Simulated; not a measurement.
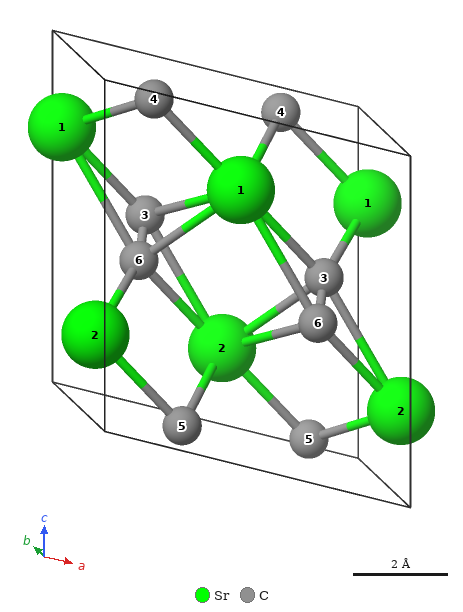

The starting point is crystalline SrC$_{2}$ (built on the database structure type) at its r2SCAN-relaxed geometry. Style: ball-and-stick. Shown: the conventional cell (2 times the calculation's cell), slightly off an axis. Lengths and directions refer to the drawn axes.

All numbers below come from DFT, r2SCAN, plane waves, PAW. (plane-wave cutoff 500 eV; k-point mesh 8 × 8 × 4; occupations fixed; no spin polarisation)

The variant: All lengths are scaled by −4.2 % (volume −12.0 %). The atoms were relaxed with r2SCAN under that strain, and this is a single point on that geometry.

> What is the effect?

Among the bonded contacts that change: C–Sr 2.990 → 2.821 Å, C–Sr 2.961 → 2.814 Å, C–Sr 3.291 → 3.149 Å, C–Sr 2.757 → 2.655 Å. The space group stays C2/c (No. 15). It costs 54.0 meV per atom. The pressure goes from 0.0 to 8.4 GPa. The principal stresses (compression positive) are 9.5 GPa along [1 0 1], 9.2 GPa along b, 6.4 GPa along [1 0 −1]. The forces stay under 0.01 eV/Å.

The changed structure in the same view:

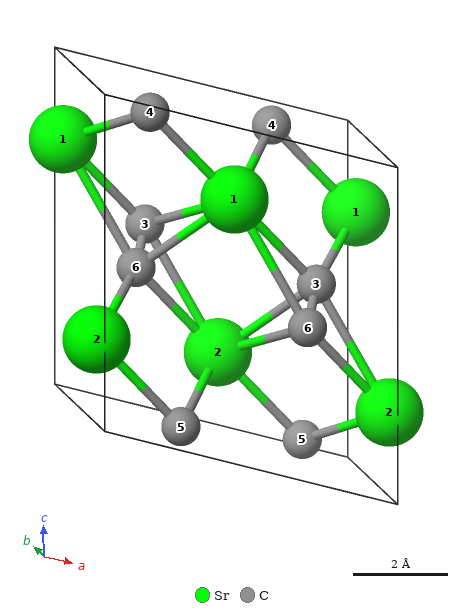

Run times: of two timed runs behind this (r2SCAN single point; inputs of 6 atoms), the shorter took 15 s of wall time and the longer 16 s, on 4 threads of Arm Neoverse N1. Launch command: `dft run input.yaml --threads 4 --pin off --max-ram 4608MiB --backend cpu --events-out ev --progress --plain --runs-dir out`. The hosts were shared with other jobs. The program was a development build.
